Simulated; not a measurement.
CsHgF₃

Space group Pm-3m; the calculation finds a residual pressure of about 4 GPa at this fixed cell.

```
Cs Hg F
1.0
     4.57000    0.00000    0.00000
     0.00000    4.57000    0.00000
     0.00000    0.00000    4.57000
Cs Hg F
1 1 3
Cartesian
  0.0000 0.0000 0.0000
  2.2850 2.2850 2.2850
  0.0000 2.2850 2.2850
  2.2850 0.0000 2.2850
  2.2850 2.2850 0.0000
```

These are results of DFT PBE, scalar-relativistic, plane waves, PAW, not measurements.

Q: How does the converged density differ from a superposition of free atoms?

A: F–Hg (2.29 Å): Δρ is −0.04 e/Å³ at the midpoint, so little or no bond charge builds up halfway.
- Cs–F (3.23 Å): Δρ is about zero at the midpoint, so little or no bond charge builds up halfway.
- Over the whole cell, outside the masked cores, the largest gain lies at the edge of the masked core of F, and the largest loss, 0.08 e/Å³, lies 1.0 Å from a mercury nucleus.
- The rearranged charge, half the integral of |Δρ|, is about 0.23 e an atom.
- Bader charges: Cs +0.91, Hg +1.25 and F −0.72 e.

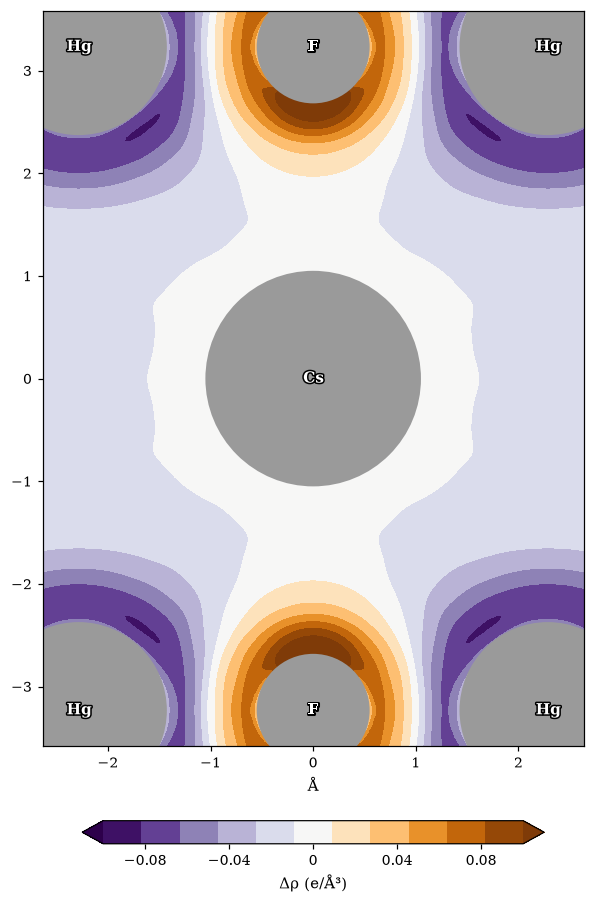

Computed deformation density: a map on the (011) plane of the conventional cell, with grey discs over the atomic cores.

Cores are masked to 1.0 Å (Cs), 0.9 Å (Hg) and 0.6 Å (F).

Core electrons are frozen (PAW), so the fields are smoothed inside the atomic spheres.

The run behind this (5 atoms in its input) took 35 s on one thread of Arm Neoverse V1, with a peak memory of 0.39 GiB. Command: `dft run input.yaml --threads 1 --pin off --max-ram 3072MiB --backend cpu --events-out ev --progress --plain --runs-dir out`. The host was shared, so the time is rough. The program was a development build.
